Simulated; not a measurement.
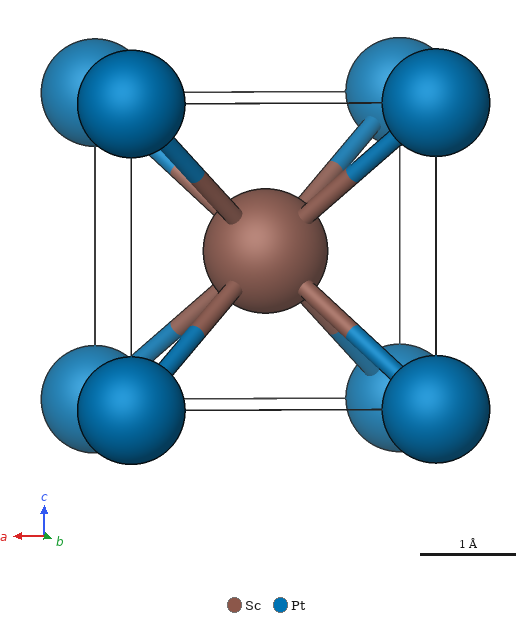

Phonons of crystalline ScPt, space group Pm-3m (No. 221), at the zone centre. A ball-and-stick model of the cell of the calculation, seen from a free direction.

Computed with DFT LDA, scalar-relativistic, plane waves, PAW. Settings: plane-wave cutoff 420 eV; k-point mesh 14 × 14 × 14; occupations fermi dirac; smearing width 0.15 eV; no spin polarisation.

The frequencies depend somewhat on the k-mesh and the smearing.

Which optical modes does it have, at what frequencies, and is it stable there?

Answer. The calculation's cell holds 2 atoms, so there are 3 optical modes, in 1 level. The optical modes span T₁u. No level is unstable.

| level | symmetry | frequency (cm⁻¹) | activity |
| --- | --- | --- | --- |
| 1 | T₁u | 174 | infrared-active |

In this calculation the crystal has no gap, so free carriers would screen its infrared response.

The modes drawn as arrows (one member of each degenerate set):

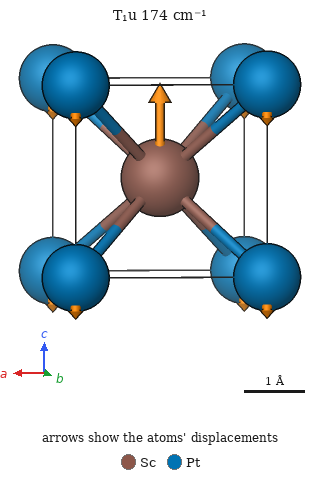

A run of the LDA phonon calculation behind this took 38 s of wall time on one thread of Arm Neoverse V2, with a peak memory of 0.83 GiB. Launch command: `dft run input.yaml --threads 1 --pin off --max-ram 3072MiB --backend cpu --events-out ev --progress --plain --runs-dir out`. The host was shared, and the program was a development build.
